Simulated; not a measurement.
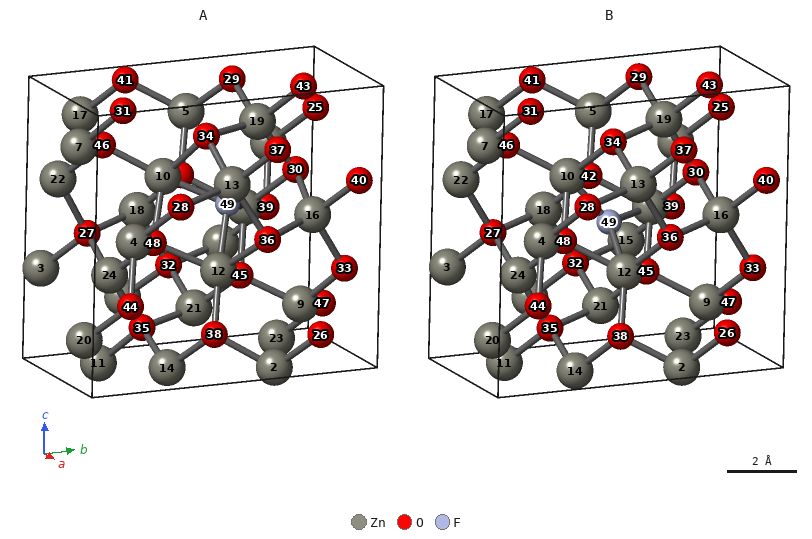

Two geometries of a defect cell of composition Zn24O24F, drawn at one scale. One is the start of a relaxation, the other its converged end. The picture is a ball-and-stick view of the cell of the calculation (origin shifted), seen slightly off an axis.

These are results of an electronic-structure code, DFT PBE, scalar-relativistic, plane waves, PAW, not measurements. Set-up: plane-wave cutoff 420 eV; k-point mesh 2 × 2 × 2; occupations gaussian; smearing width 0.01 eV; mesh shifted by (0.5, 0.5, 0.5); collinear spin; atoms relaxed in a fixed cell; force threshold 0.025 eV/Å; at most 45 steps.

Which geometry has the lower energy?

Answer. Structure A is the relaxed one. Case: F interstitial, charge +0, atoms relaxed at the host's cell. After 7 accepted moves (8 points after the start) the energy has fallen by 2.988 eV per cell of the calculation. The largest force component goes from 4.7 to 0.013 eV/Å. 1 step only repeated the SCF at the same geometry. The largest move is that of the F atom, 1.08 Å along [1 1 1]. By element the largest moves are F 1.08 Å, O 0.19 Å, Zn 0.11 Å. The lattice vectors keep their values. Some distances before and after: F–Zn 1.907 → 2.043 Å, O–Zn 2.007 → 2.120 Å, O–Zn 1.999 → 2.071 Å, O–Zn 1.999 → 1.928 Å. Among the angles between lasting bonds that change: O–Zn–F 96.7° → 70.7°, O–Zn–F 154.6° → 174.2°, O–Zn–F 59.5° → 76.5°. The program noted that the starting moments weren't kept. Cost: 110 s on 4 threads of AMD EPYC 9R45 96-Core Processor (Zen 5), on a shared host, peak memory 3.2 GiB.

Limits of the set-up: the k-point mesh may be coarse for a cell with partly filled bands; the periodic images lie only 8.4 Å apart, so the values are limited by the cell's size.
